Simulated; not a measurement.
**CuB16N16 (charge +1): nudged elastic band (part 1 of 3)**

CuB16N16 (defect cell, 33 atoms in the cell, total charge +1), computed with DFT PBE+D3(BJ), scalar-relativistic, plane waves, PAW, no spin polarisation.

The structure derives from a Materials Project entry. It belongs to a series of runs on one base structure; here: climbing-image band for the jump of Cu by 1.91 A.

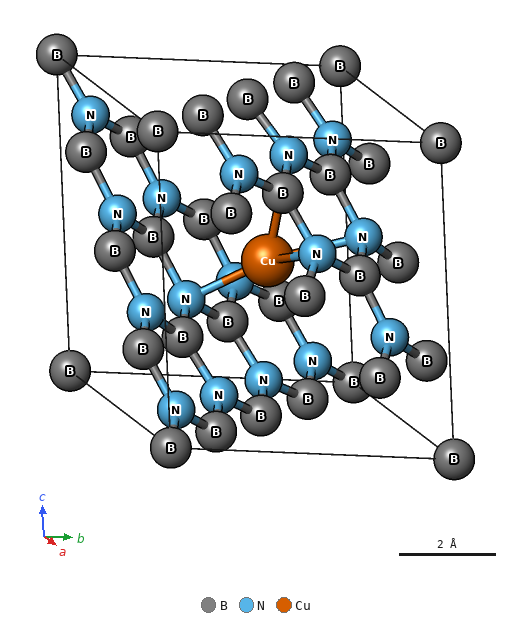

**Figure 1.** The structure as given in the input (ball-and-stick view of the cell of the calculation, seen slightly off an axis).

**Summary**

```json
{"quantity": "outcome", "value": "converged"}
{"quantity": "highest image above the start", "value": "0.170 eV"}
{"quantity": "highest image above the end", "value": "0.170 eV"}
{"quantity": "electrons treated", "value": "146"}
{"quantity": "hardware", "value": "4 threads of AMD EPYC (Zen 4), 16 GiB of memory available, shared host"}
{"quantity": "wall time", "value": "1.8 min (CPU time 4.9 min)"}
{"quantity": "peak memory", "value": "1.6 GiB"}
```

**Notes**

The order of the saddle point was not checked.

**The input**
```yaml
crystal:
  lattice:
    - [-5.0122276282, 2.8938109704, 3.2948837601]
    - [0.0, -5.7876219408, 3.29488376]
    - [5.0122276282, 2.8938109704, 3.2948837601]
  atoms:
    - { symbol: B, position: [0.2488411805, 0.7502815366, 0.9995472449] }
    - { symbol: B, position: [0.4973539754, 0.4972543911, 0.9981947664] }
    - { symbol: B, position: [0.7504514205, 0.2494976293, 0.9998244727] }
    - { symbol: B, position: [0.9995822057, 0.7503186151, 0.2488741118] }
    - { symbol: B, position: [1.0005895196, 1.0006191558, 1.0005902278] }
    - { symbol: B, position: [0.2299814499, 0.4856885543, 0.2299907333] }
    - { symbol: B, position: [0.4899833714, 0.2344215922, 0.2348502936] }
    - { symbol: B, position: [0.7750206008, 0.7720479225, 0.5182745423] }
    - { symbol: B, position: [0.7537789953, 1.0030673576, 0.252393122] }
    - { symbol: B, position: [0.9982308417, 0.4972938537, 0.497397092] }
    - { symbol: B, position: [0.2348813297, 0.2344608306, 0.4900194812] }
    - { symbol: B, position: [0.5182203894, 0.7719809486, 0.7749655876] }
    - { symbol: B, position: [0.5018061877, 1.0040470004, 0.5018099423] }
    - { symbol: B, position: [0.7683314471, 0.5144319489, 0.7683442371] }
    - { symbol: B, position: [0.9998420007, 0.2495173237, 0.7504693596] }
    - { symbol: B, position: [0.2523795738, 1.0030496969, 0.7537597682] }
    - { symbol: "N", position: [0.5796628697, 0.0782368808, 0.3293306098] }
    - { symbol: "N", position: [0.845220062, 0.8449025019, 0.3431490554] }
    - { symbol: "N", position: [0.0701194724, 0.5726543382, 0.3219336676] }
    - { symbol: "N", position: [0.3293430632, 0.0782554642, 0.5796738841] }
    - { symbol: "N", position: [0.314343452, 0.3137311492, 0.3143477996] }
    - { symbol: "N", position: [0.6011077366, 0.8506723391, 0.6011090918] }
    - { symbol: "N", position: [0.8507896919, 0.5991035481, 0.5996722009] }
    - { symbol: "N", position: [0.0826591163, 0.0827341663, 0.8328088883] }
    - { symbol: "N", position: [0.0745980461, 0.3251974171, 0.5756407072] }
    - { symbol: "N", position: [0.3430883133, 0.8448315133, 0.8451505389] }
    - { symbol: "N", position: [0.5996452368, 0.5990778563, 0.8507813828] }
    - { symbol: "N", position: [0.8328117954, 0.0827367454, 0.0826620235] }
    - { symbol: "N", position: [0.8392567774, 0.3383555231, 0.8392587085] }
    - { symbol: "N", position: [0.081720902, 0.832006918, 0.0817210369] }
    - { symbol: "N", position: [0.3218962278, 0.5726202158, 0.0700951797] }
    - { symbol: "N", position: [0.5755948256, 0.3251463316, 0.0745520704] }
    - { symbol: Cu, position: [0.4883458269, 0.547728362, 0.4880872151] }
total_charge: 1
basis:
  ecutwfc: 420
  xc_grid: 2
kpoints:
  mp_grid: { grid: [2, 2, 2], shift: [0.5, 0.5, 0.5] }
hamiltonian:
  xc: pbe
  dispersion: d3bj
scf:
  occupations: { method: gaussian, width: 0.02 }
output:
  forces: true
neb:
  images: 5
  f_tol: 0.05
  max_iterations: 70
  order_check: false
  final_atoms:
    - { symbol: B, position: [0.2348502936, 0.7399833714, 0.9844215922] }
    - { symbol: B, position: [0.4900194812, 0.4848813297, 0.9844608306] }
    - { symbol: B, position: [0.7504693596, 0.2498420007, 0.9995173237] }
    - { symbol: B, position: [0.9981947664, 0.7473539754, 0.2472543911] }
    - { symbol: B, position: [0.9998244727, 1.0004514205, 0.9994976293] }
    - { symbol: B, position: [0.2299907333, 0.4799814499, 0.2356885543] }
    - { symbol: B, position: [0.497397092, 0.2482308417, 0.2472938537] }
    - { symbol: B, position: [0.7749655876, 0.7682203894, 0.5219809486] }
    - { symbol: B, position: [0.7683442371, 1.0183314471, 0.2644319489] }
    - { symbol: B, position: [0.9995472449, 0.4988411805, 0.5002815366] }
    - { symbol: B, position: [0.2488741118, 0.2495822057, 0.5003186151] }
    - { symbol: B, position: [0.5018099423, 0.7518061877, 0.7540470004] }
    - { symbol: B, position: [0.5182745423, 1.0250206008, 0.5220479225] }
    - { symbol: B, position: [0.7537597682, 0.5023795738, 0.7530496969] }
    - { symbol: B, position: [1.0005902278, 0.2505895196, 0.7506191558] }
    - { symbol: B, position: [0.252393122, 1.0037789953, 0.7530673576] }
    - { symbol: "N", position: [0.5996722009, 0.1007896919, 0.3491035481] }
    - { symbol: "N", position: [0.8507813828, 0.8496452368, 0.3490778563] }
    - { symbol: "N", position: [0.0700951797, 0.5718962278, 0.3226202158] }
    - { symbol: "N", position: [0.3431490554, 0.095220062, 0.5949025019] }
    - { symbol: "N", position: [0.3219336676, 0.3201194724, 0.3226543382] }
    - { symbol: "N", position: [0.6011090918, 0.8511077366, 0.6006723391] }
    - { symbol: "N", position: [0.8451505389, 0.5930883133, 0.5948315133] }
    - { symbol: "N", position: [0.0826620235, 0.0828117954, 0.8327367454] }
    - { symbol: "N", position: [0.0817210369, 0.331720902, 0.582006918] }
    - { symbol: "N", position: [0.3293306098, 0.8296628697, 0.8282368808] }
    - { symbol: "N", position: [0.5796738841, 0.5793430632, 0.8282554642] }
    - { symbol: "N", position: [0.8392587085, 0.0892567774, 0.0883555231] }
    - { symbol: "N", position: [0.8328088883, 0.3326591163, 0.8327341663] }
    - { symbol: "N", position: [0.0745520704, 0.8255948256, 0.0751463316] }
    - { symbol: "N", position: [0.3143477996, 0.564343452, 0.0637311492] }
    - { symbol: "N", position: [0.5756407072, 0.3245980461, 0.0751974171] }
    - { symbol: Cu, position: [0.4880872151, 0.7383458269, 0.297728362] }
```

Command:
```bash
dft run input.yaml --threads 4 --pin off --max-ram 8192MiB --backend cpu --events-out ev --progress --plain --runs-dir out
```

**Output**
```
Warning: neb: disabling space-group detection — the band's intermediate images generally break the endpoint symmetry, so no spatial operation reduces the k-mesh or symmetrises the density, except that a semilocal band can use its path's symmetry ahead of convergence; time reversal is kept, so that k and −k are solved as one point where they differ and the mesh holds both, and exact exchange and, on two spinor components, a DFT+U term hold to it where the run has them: on two components no moment then forms, and a state that bears one, which a typed moment (crystal.atoms[].spin; refused beside efield: under a hybrid functional) reaches, can lie lower, under hf by electronvolts; crystal.symmetry.detect: false (a key that needs symmetry detection or time reversal refuses this as the deck is read) with time_reversal: false beside it drops time reversal too
Engine: dft, x86_64-unknown-linux-gnu
Pseudopotentials: kind: paw
Pseudopotential: B, paw, valence charge 3, recommended cutoff 420 eV (normal), B.paw
Pseudopotential: N, paw, valence charge 5, recommended cutoff 420 eV (normal), N.paw
Pseudopotential: Cu, paw, valence charge 19, recommended cutoff 420 eV (normal), Cu.paw
Functional definition: PBE
  parameter kappa = 0.804
  parameter beta = 0.06672455060314922
  exchange = pbe_x(kappa = kappa, mu = beta*pi^2/3)
  correlation = pbe_c(beta = beta)
parallel-image band execution: 4 concurrent image workers
NEB image 0
Crystal: 33 atoms, lattice volume = 286.743 Å³
Basis set: ecut = 420 eV, 5603 PW (Γ), exchange–correlation on 90×90×90 points (8 copies of the dense FFT grid, shifted against one another)
Bands: 106, of which v1, the nominal top of the filled ones, is band 73 counted from 1 (72 counted from 0)
Symmetry: 1 space group operations
k-points: 4 of 8 (time reversal used)
Non-local potential: B, projectors of the file, l = 0: 2, l = 1: 2, l = 2: 1
Non-local potential: N, projectors of the file, l = 0: 2, l = 1: 2, l = 2: 1
Non-local potential: Cu, projectors of the file, l = 0: 3, l = 1: 2, l = 2: 3, l = 3: 1
PAW form: soft (Blöchl's): semilocal exchange-correlation on the pseudo side does not see the compensation charge
PAW one-centre angular grid: B, 110 points (default); XC on 64 Gauss nodes
PAW one-centre angular grid: N, 110 points (default); XC on 64 Gauss nodes
PAW one-centre angular grid: Cu, 590 points (default); XC on 64 Gauss nodes
Initial density: superposition of atomic densities (neutral atoms scaled as one to the charged cell's electrons: chi_scale 0, normalization atom), corrected by the library's trained network
Initial wavefunctions: pseudopotential atomic-orbital guess
Functional: x = pbe(κ = 0.804, μ = 0.2195149727645171), c = pbe(β = 0.06672455060314922)
SCF iter   1: F=—  HF=-15314.351123 eV  |F-HF|=—  |Δ(HF+E_count)|=         —  Δρ=3.55e-2  dr2=2.68e0  ethr=1.77e-3  ⟨swp⟩=6.2  Hψ=1937  notcnv=0  defer=65
preconditioner: auto → Resta (q_TF=auto, 2.438 Å⁻¹)  ε∞=3.8  [insulator: Δε(μ)=4.534 eV  Ē_g=15.461 eV  σ=0.020 eV  W_gap=1.00  n_scr=74 (ndim 8)  ℏωp=25.8 eV  f_vac=0.008  D(μ)=0.00/eV (n_scr^D=0)  ε∞_Penn≈3.8]
SCF iter   2: F=—  HF=-15314.126718 eV  |F-HF|=—  |Δ(HF+E_count)|=   2.24e-1  Δρ=3.06e-2  dr2=1.44e0  ethr=1.77e-3  ⟨swp⟩=3.0  Hψ=823  notcnv=0  defer=102
SCF iter   3: F=—  HF=-15313.758019 eV  |F-HF|=—  |Δ(HF+E_count)|=   3.69e-1  Δρ=7.20e-3  dr2=1.68e-1  ethr=9.86e-4  ⟨swp⟩=2.0  Hψ=810  notcnv=0  defer=101
SCF iter   4: F=—  HF=-15313.727686 eV  |F-HF|=—  |Δ(HF+E_count)|=   3.03e-2  Δρ=3.93e-3  dr2=2.42e-2  ethr=1.15e-4  ⟨swp⟩=2.0  Hψ=561  notcnv=0  defer=102
SCF iter   5: F=—  HF=-15313.730872 eV  |F-HF|=—  |Δ(HF+E_count)|=   3.19e-3  Δρ=7.52e-4  dr2=2.33e-3  ethr=1.66e-5  ⟨swp⟩=2.2  Hψ=645  notcnv=0  defer=102
SCF iter   6: F=—  HF=-15313.731696 eV  |F-HF|=—  |Δ(HF+E_count)|=   8.24e-4  Δρ=1.48e-3  dr2=5.91e-3  ethr=1.60e-6  ⟨swp⟩=2.0  Hψ=397  notcnv=0  defer=102
SCF iter   7: F=—  HF=-15313.730846 eV  |F-HF|=—  |Δ(HF+E_count)|=   8.50e-4  Δρ=7.53e-4  dr2=1.46e-3  ethr=1.60e-6  ⟨swp⟩=2.0  Hψ=363  notcnv=0  defer=102
SCF iter   8: F=—  HF=-15313.730592 eV  |F-HF|=—  |Δ(HF+E_count)|=   2.54e-4  Δρ=1.66e-4  dr2=6.79e-5  ethr=1.00e-6  ⟨swp⟩=2.0  Hψ=362  notcnv=0  defer=102
SCF iter   9: F=—  HF=-15313.730485 eV  |F-HF|=—  |Δ(HF+E_count)|=   1.07e-4  Δρ=1.10e-5  dr2=3.53e-7  ethr=4.65e-8  ⟨swp⟩=2.0  Hψ=615  notcnv=0  defer=102
SCF iter  10: F=-15313.730485 eV  HF=-15313.730485 eV  |F-HF|=5.04e-9  |Δ(HF+E_count)|=   4.56e-9  Δρ=3.37e-6  dr2=2.95e-8  ethr=6.85e-11  ⟨swp⟩=4.0  Hψ=1298  notcnv=0
SCF 1 converged in 10 iterations: F = -15313.730485 eV  dr2 = 2.95e-8
  greatest PAW one-centre occupation: 1.000 electrons in one spin orbital (limit 2), on the Cu atom at site 32 (counted from 0), in its partial waves of l = 0
NSCF: frozen V_eff on 4 k-points
NEB image 6
SCF iter   1: F=—  HF=-15314.351047 eV  |F-HF|=—  |Δ(HF+E_count)|=         —  Δρ=3.55e-2  dr2=2.68e0  ethr=1.77e-3  ⟨swp⟩=6.0  Hψ=1888  notcnv=0  defer=70
SCF iter   2: F=—  HF=-15314.126953 eV  |F-HF|=—  |Δ(HF+E_count)|=   2.24e-1  Δρ=3.06e-2  dr2=1.44e0  ethr=1.77e-3  ⟨swp⟩=3.0  Hψ=823  notcnv=0  defer=102
SCF iter   3: F=—  HF=-15313.758058 eV  |F-HF|=—  |Δ(HF+E_count)|=   3.69e-1  Δρ=7.20e-3  dr2=1.68e-1  ethr=9.87e-4  ⟨swp⟩=2.0  Hψ=810  notcnv=0  defer=101
SCF iter   4: F=—  HF=-15313.727765 eV  |F-HF|=—  |Δ(HF+E_count)|=   3.03e-2  Δρ=3.94e-3  dr2=2.43e-2  ethr=1.15e-4  ⟨swp⟩=2.0  Hψ=567  notcnv=0  defer=102
SCF iter   5: F=—  HF=-15313.730953 eV  |F-HF|=—  |Δ(HF+E_count)|=   3.19e-3  Δρ=7.53e-4  dr2=2.33e-3  ethr=1.66e-5  ⟨swp⟩=2.2  Hψ=645  notcnv=0  defer=102
SCF iter   6: F=—  HF=-15313.731774 eV  |F-HF|=—  |Δ(HF+E_count)|=   8.22e-4  Δρ=1.48e-3  dr2=5.91e-3  ethr=1.59e-6  ⟨swp⟩=2.0  Hψ=397  notcnv=0  defer=102
SCF iter   7: F=—  HF=-15313.730925 eV  |F-HF|=—  |Δ(HF+E_count)|=   8.49e-4  Δρ=7.54e-4  dr2=1.46e-3  ethr=1.59e-6  ⟨swp⟩=2.0  Hψ=363  notcnv=0  defer=102
SCF iter   8: F=—  HF=-15313.730666 eV  |F-HF|=—  |Δ(HF+E_count)|=   2.59e-4  Δρ=1.67e-4  dr2=6.87e-5  ethr=1.00e-6  ⟨swp⟩=2.0  Hψ=362  notcnv=0  defer=102
SCF iter   9: F=—  HF=-15313.730485 eV  |F-HF|=—  |Δ(HF+E_count)|=   1.81e-4  Δρ=1.07e-5  dr2=3.31e-7  ethr=4.70e-8  ⟨swp⟩=2.0  Hψ=615  notcnv=0  defer=102
SCF iter  10: F=-15313.730485 eV  HF=-15313.730485 eV  |F-HF|=4.45e-9  |Δ(HF+E_count)|=  6.88e-10  Δρ=3.30e-6  dr2=2.83e-8  ethr=6.85e-11  ⟨swp⟩=4.0  Hψ=1298  notcnv=0
SCF 2 converged in 10 iterations: F = -15313.730485 eV  dr2 = 2.83e-8
[... from here on the iterations of each SCF are left out, up to the last one ...]
NSCF: frozen V_eff on 4 k-points
NEB end point (image 0): max|allowed force component| = 8.824e-3 eV/Å (the criterion of neb.relax_end_points is 1.000e-2)
NEB end point (image 6): max|allowed force component| = 8.548e-3 eV/Å (the criterion of neb.relax_end_points is 1.000e-2)
NEB image 1
preconditioner: auto → Resta (q_TF=auto, 2.438 Å⁻¹)  ε∞=3.8  [insulator: Δε(μ)=4.374 eV  Ē_g=15.476 eV  σ=0.020 eV  W_gap=1.00  n_scr=74 (ndim 8)  ℏωp=25.8 eV  f_vac=0.007  D(μ)=0.00/eV (n_scr^D=0)  ε∞_Penn≈3.8]
SCF 3 converged in 10 iterations: F = -15313.636287 eV  dr2 = 4.39e-8
NEB image 2
preconditioner: auto → Resta (q_TF=auto, 2.438 Å⁻¹)  ε∞=3.8  [insulator: Δε(μ)=4.243 eV  Ē_g=15.483 eV  σ=0.020 eV  W_gap=1.00  n_scr=74 (ndim 8)  ℏωp=25.8 eV  f_vac=0.006  D(μ)=0.00/eV (n_scr^D=0)  ε∞_Penn≈3.8]
SCF 4 converged in 10 iterations: F = -15313.398022 eV  dr2 = 1.70e-8
NEB image 3
preconditioner: auto → Resta (q_TF=auto, 2.438 Å⁻¹)  ε∞=3.8  [insulator: Δε(μ)=4.184 eV  Ē_g=15.484 eV  σ=0.020 eV  W_gap=1.00  n_scr=74 (ndim 8)  ℏωp=25.8 eV  f_vac=0.006  D(μ)=0.00/eV (n_scr^D=0)  ε∞_Penn≈3.8]
SCF 5 converged in 10 iterations: F = -15313.257524 eV  dr2 = 6.65e-9
NEB image 4
preconditioner: auto → Resta (q_TF=auto, 2.438 Å⁻¹)  ε∞=3.8  [insulator: Δε(μ)=4.244 eV  Ē_g=15.483 eV  σ=0.020 eV  W_gap=1.00  n_scr=74 (ndim 8)  ℏωp=25.8 eV  f_vac=0.006  D(μ)=0.00/eV (n_scr^D=0)  ε∞_Penn≈3.8]
SCF 6 converged in 10 iterations: F = -15313.398624 eV  dr2 = 1.77e-8
NEB image 5
SCF 7 converged in 10 iterations: F = -15313.636676 eV  dr2 = 4.49e-8
NEB iter   1: max|band force component| = 2.348e0 eV/Å  barrier→ = 0.4730 eV  barrier← = 0.4730 eV  Δτ_max = 0.0840 Å  (70 SCF iters)
```
